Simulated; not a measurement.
Input file:

```
crystal:
  lattice:
    - [0.0, 2.87015, 2.87015]
    - [2.87015, 0.0, 2.87015]
    - [2.87015, 2.87015, 0.0]
  atoms:
    - { symbol: Ag, position: [0.0, 0.0, 0.0] }
    - { symbol: Br, position: [0.5, 0.5, 0.5] }
hamiltonian:
  xc: pbe
  pseudopotentials: { kind: paw }
kpoints:
  mp_grid: { grid: [5, 5, 5] }
scf:
  occupations: { method: fermi_dirac, width: 0.05 }
output:
  forces: true
  stress: true
  eigenvalues: true
  write_density: true
  write_potential: true
  elf: true
  volumetric_format: npy
```

Command:

```sh
dft run input.yaml --threads 2 --pin off --max-ram 5120MiB --backend cpu --events-out ev --progress --plain --runs-dir out
```

Below, planes, directions and counts refer to the conventional cell (a = 5.74 Å, b = 5.74 Å, c = 5.74 Å, α = 90.00°, β = 90.00°, γ = 90.00°).

Space group Fm-3m; computed pressure about 2 GPa in this cell.

Theory: Kohn-Sham DFT of a periodic cell, PBE, built-in PAW.

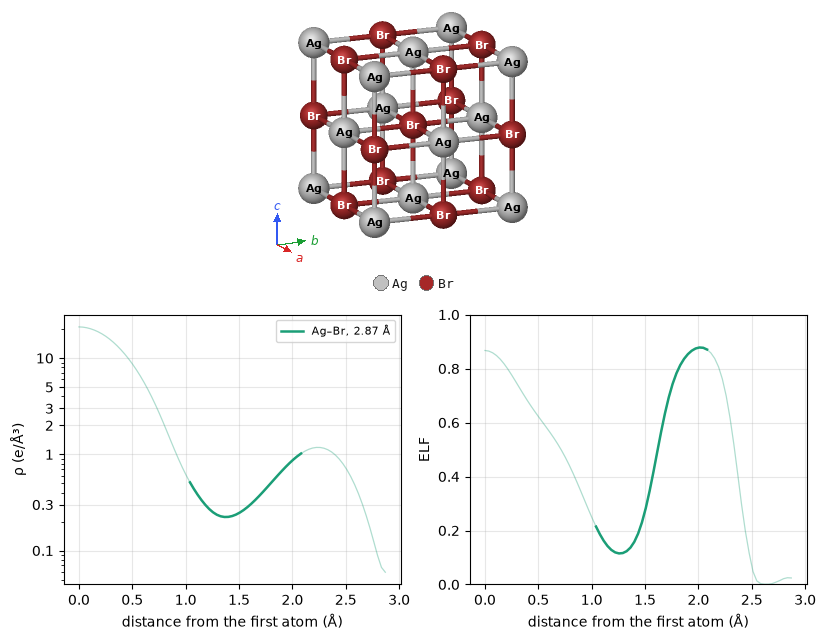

AgBr. Valence pseudo-density and ELF along straight lines between neighbouring atoms. Thin, pale parts lie inside the atomic spheres. The structure is drawn too.

The density is the valence pseudo-density of a PAW calculation; it isn't the true density close to the nuclei.

> What can be read from the curves?

Ag–Br (2.87 Å): the density is about 0.23 e/Å³ at the midpoint; the ELF is about 0.20 at the midpoint.

Cost: the PBE single point behind this (2 atoms in its input) took 0.62 s of wall time on 2 threads of Arm Neoverse V1, with a peak memory of 0.28 GiB. The host was shared, and the program was a development build.
